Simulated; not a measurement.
Single-point calculation, with input and output: K2S

- system: K2S (Fm-3m, 3 atoms in the cell)
- method: DFT, r2SCAN, plane waves, PAW

The structure derives from an entry of the Crystallography Open Database. The geometry comes from this level: r2SCAN.

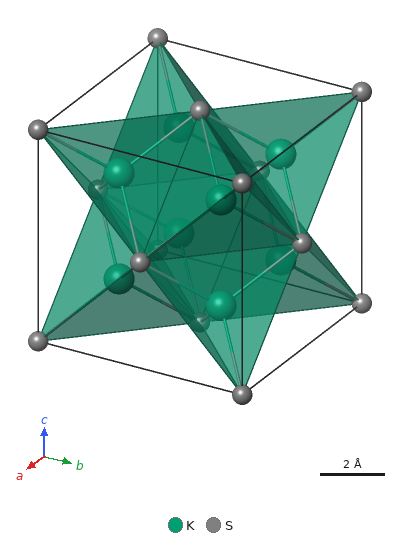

*The input geometry (polyhedral view of the cell 4 times as large as that of the calculation, set on its symmetry axes, seen at an oblique angle; polyhedra are completed across the faces of the cell). An atom can appear more than once, as a periodic image.*

## The input
```yaml
crystal:
  lattice:
    - [0.0, 3.7027187002, 3.7027187002]
    - [3.7027187002, 0.0, 3.7027187002]
    - [3.7027187002, 3.7027187002, 0.0]
  atoms:
    - { symbol: K, position: [0.25, 0.25, 0.25] }
    - { symbol: K, position: [0.75, 0.75, 0.75] }
    - { symbol: S, position: [0.0, 0.0, 0.0] }
kpoints:
  mp_grid: { grid: [4, 4, 4] }
hamiltonian:
  xc: r2scan
scf:
  occupations: { method: fixed }
output:
  optics:
    e_range: [0, 10]
    de: 0.1
    sigma: -0.1
    scissors: 0.6
    scheme: fermi_dirac
    bands: { spectra_wanted_up_to: 10 }
```

Run as:
```bash
dft run input.yaml --threads 4 --pin off --max-ram 3686MiB --backend cpu --events-out ev --progress --plain --runs-dir out
```

## Output
```
Error: invalid value for `output.optics.sigma`: must be finite and > 0; got -0.1 eV
```

## Outcome

| quantity | value |
| --- | --- |
| outcome | refused by the program |
| space group (tolerance 0.01 Å) | Fm-3m (225) |
| hardware | 4 threads of Arm Neoverse V2, 24 GiB of memory available, shared host |

Some settings of this run were drawn to be unusual or wrong. The program refused the input: “invalid value for `output.optics.sigma`: must be finite and > 0; got -0.1 eV”

Timing: the run behind this (3 atoms in its input) lasted 0.09 s of wall time on 4 threads of Arm Neoverse V2. The machine was shared, and the program was a development build.
